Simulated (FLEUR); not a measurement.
Consider Cu$_{2}$Se.

```
Se Cu
1.0
     5.84000    0.00000    0.00000
     0.00000    0.00000   -5.84000
     0.00000    5.84000    0.00000
Se Cu
4 8
Direct
  0.50000 0.50000 0.00000
  0.00000 0.50000 0.50000
  0.00000 0.00000 0.00000
  0.50000 0.00000 0.50000
  0.00000 0.50000 0.00000
  0.50000 0.50000 0.50000
  0.50000 0.00000 0.00000
  0.00000 0.00000 0.50000
  0.75000 0.75000 0.25000
  0.25000 0.75000 0.75000
  0.25000 0.25000 0.25000
  0.75000 0.25000 0.75000
```

Space group F-43m; spin-polarised.

Computed with Kohn-Sham DFT of a periodic cell, WC, all-electron in FLEUR.

Predict the electron density between the atoms.

Answer. Cu–Se (2.53 Å): ρ at the midpoint is about 0.38 e/Å³.
Cu–Se (2.92 Å): ρ at the midpoint is about 0.2 e/Å³.

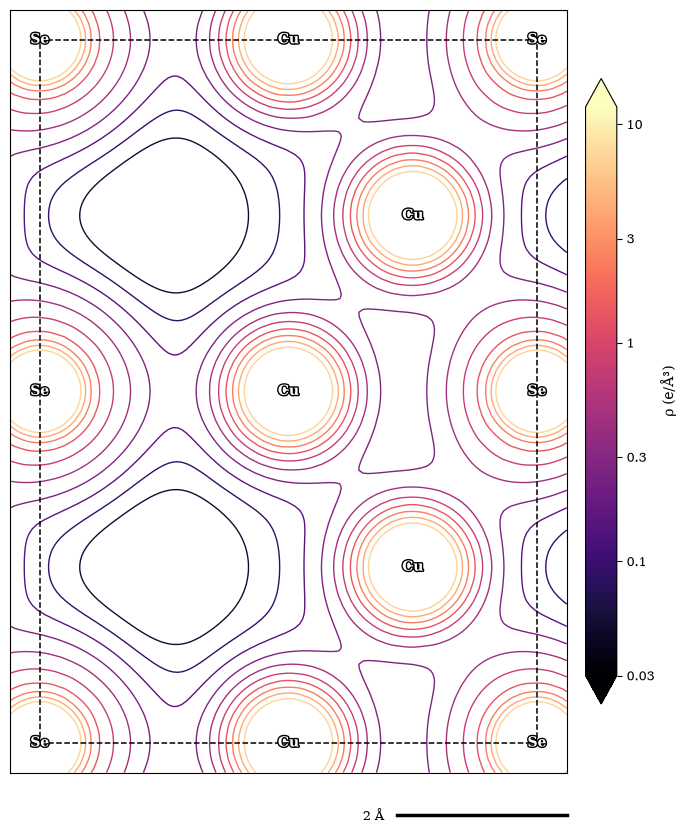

Computed electron density on the (110) plane of the conventional cell. 

The calculation treats all electrons.

Timing: the WC single point behind this (3 atoms in its input) took 1.8 min (wall time) on one thread of Arm Neoverse V1. Launch command: `inpgen -f crystal.txt -profile fastHighL; fleur_MPI`. The host was shared with other jobs, which can slow a run.
